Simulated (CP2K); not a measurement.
System: WS₂, space group R3m (No. 160), 3 atoms in the primitive cell. The cell is scaled at fixed shape and fractional positions. At 17.74 Å³/atom, a = 3.158 Å, c = 18.490 Å (hexagonal axes). Method: PBE, POTENTIAL_UZH W GTH-PBE-q14, S GTH-PBE-q6; TZVP-MOLOPT-PBE-GTH basis, no spin polarisation, no spin-orbit coupling, 10×10×10 k mesh (CP2K 2026.2).

At 17.74 Å³/atom the lowest conduction levels at the points plotted lie 2.18 eV (Γ), 2.28 eV (F), 2.29 eV (Z) and 1.07 eV (the mesh minimum) above the valence top at Z.

Q: How does each level move from 16.68 Å³/atom to 18.81 Å³/atom?

A: Γ falls by 0.12 eV, F falls by 0.28 eV, Z falls by 0.18 eV and the mesh minimum rises by 0.13 eV. Straight lines against ln V have slopes of −1.0 eV at Γ, −2.3 eV at F, −1.5 eV at Z and +1.0 eV at the mesh minimum.

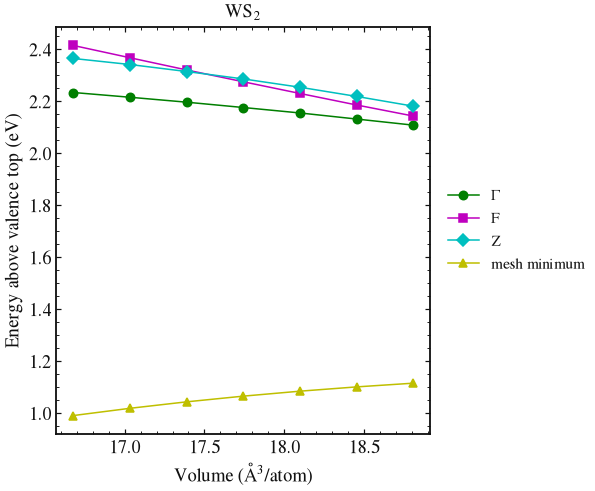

Lowest conduction level at each named k point, counted from the valence-band top at Z, and the lowest one over the whole k mesh (the mesh minimum, which lies off these points). In reduced coordinates of the cell that was run, F is (0.5, 0.5, 0) and Z is (0.5, 0.5, 0.5).

| volume | Γ (eV) | F (eV) | Z (eV) | mesh minimum (eV) |
| --- | --- | --- | --- | --- |
| 16.68 Å³/atom | 2.23 | 2.42 | 2.36 | 0.99 |
| 17.03 Å³/atom | 2.22 | 2.37 | 2.34 | 1.02 |
| 17.39 Å³/atom | 2.20 | 2.32 | 2.31 | 1.04 |
| 17.74 Å³/atom | 2.18 | 2.28 | 2.29 | 1.07 |
| 18.10 Å³/atom | 2.16 | 2.23 | 2.25 | 1.08 |
| 18.45 Å³/atom | 2.13 | 2.19 | 2.22 | 1.10 |
| 18.81 Å³/atom | 2.11 | 2.14 | 2.18 | 1.12 |

The basis of atomic orbitals isn't converged, which shifts gaps and empty levels. Spin-orbit coupling is left out, which matters for W. LDA, GGA and most meta-GGA functionals understate gaps.

Time and hardware: 7 timed runs behind this (PBE single point; inputs of 3 atoms) needed 92 s to 1.9 min of wall time each (median 97 s), on one thread of Arm Neoverse V1. Launch command of the longest: `OMP_NUM_THREADS=1 cp2k.psmp -i ws2_scf.inp -o ws2_scf.out`. The hosts were shared with other jobs.
